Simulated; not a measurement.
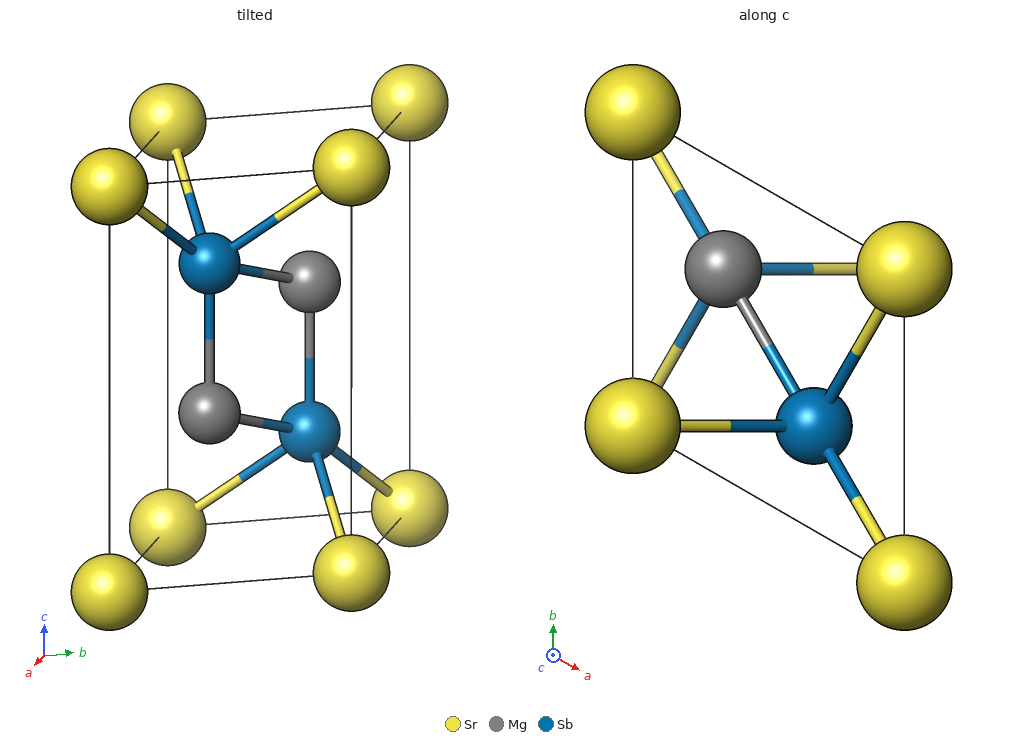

The crystal in a ball-and-stick representation, seen slightly off an axis and along the c axis. The edges of the conventional unit cell are marked.

**Work out the formula from the picture.**

SrMg2Sb2. The cell holds 1 Sr, 2 Mg, 2 Sb, counting shared atoms by their share.

**What kind of lattice is this?**

Primitive hexagonal lattice; the crystal system is trigonal.

**State the space group and its number.**

P-3m1 (No. 164), with Sr on 1a, Mg on 2d and Sb on 2d.

**What is the name of this structure type?**

CaAl₂Si₂ type.

**What kind of network do the bonds form?**

With all bonds counted the structure is a three-dimensional framework. Leaving out the bonds to Sr, what remains is MgSb layers parallel to (001).

Provenance: a structure as deposited in the Crystallography Open Database. The structure drawn was relaxed with DFT, r2SCAN, plane waves, PAW.

The r2SCAN relaxation behind this (5 atoms in its input) took 20 s of wall time on 2 threads of AMD EPYC 7R13 (Zen 3), with a peak memory of 1 GiB. The host was shared with other jobs. The program was a development build.
